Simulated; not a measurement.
Consider Te.

Space group C2/m. No gap opens at this level; semilocal functionals can close small gaps. The cell comes from a database of computed structures, not from a measurement.

The calculation's input:

```
crystal:
  lattice:
    - [0.0, -4.2964052, 0.0]
    - [-3.8202894285, 2.1482026, 0.0]
    - [0.0942908673, 0.0, -5.9760906531]
  atoms:
    - { symbol: Te, position: [0.30944661, 0.61889322, 0.33880949] }
    - { symbol: Te, position: [0.69055339, 0.38110678, 0.66119051] }
    - { symbol: Te, position: [0.0, 0.0, 0.0] }
basis:
  ecutwfc: 420
  fft_grid_basis: typed
kpoints:
  mp_grid: { grid: [8, 8, 6] }
hamiltonian:
  xc: pbe
  pseudopotentials: { kind: paw }
scf:
  occupations: { method: gaussian, width: 0.05 }
output:
  forces: true
  stress: true
  eigenvalues: true
  bader: true
  write_density: true
  volumetric_format: npy
  elf: true
```

Command:

```sh
dft run input.yaml --threads 1 --pin off --max-ram 2560MiB --backend cpu --events-out ev --progress --plain --runs-dir out
```

The picture shows the conventional cell (a = 7.64 Å, b = 4.30 Å, c = 5.98 Å, α = 90.00°, β = 90.90°, γ = 90.00°).

Theory: DFT PBE, scalar-relativistic, plane waves, PAW.

### How does the converged density differ from a superposition of free atoms?

Te–Te (3.03 Å): Δρ is +0.05 e/Å³ at the midpoint.
- Over the whole cell, outside the masked cores, the largest gain, 0.05 e/Å³, lies 1.5 Å from a tellurium nucleus, and the largest loss lies at the edge of the masked core of Te.
- The rearranged charge, half the integral of |Δρ|, is about 0.13 e an atom.

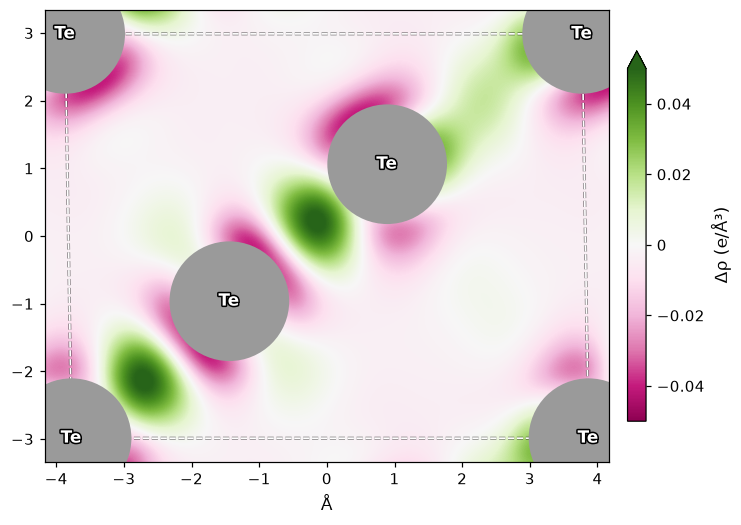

Computed deformation density: a map on the (010) plane of the conventional cell, with grey discs over the atomic cores.

Cores are masked to 0.9 Å (Te).

In a PAW calculation such maps are meaningful between the atoms, not at the nuclei.

The run took 58 s on 1 thread of Arm Neoverse N1 (shared host), peak memory 0.47 GiB.
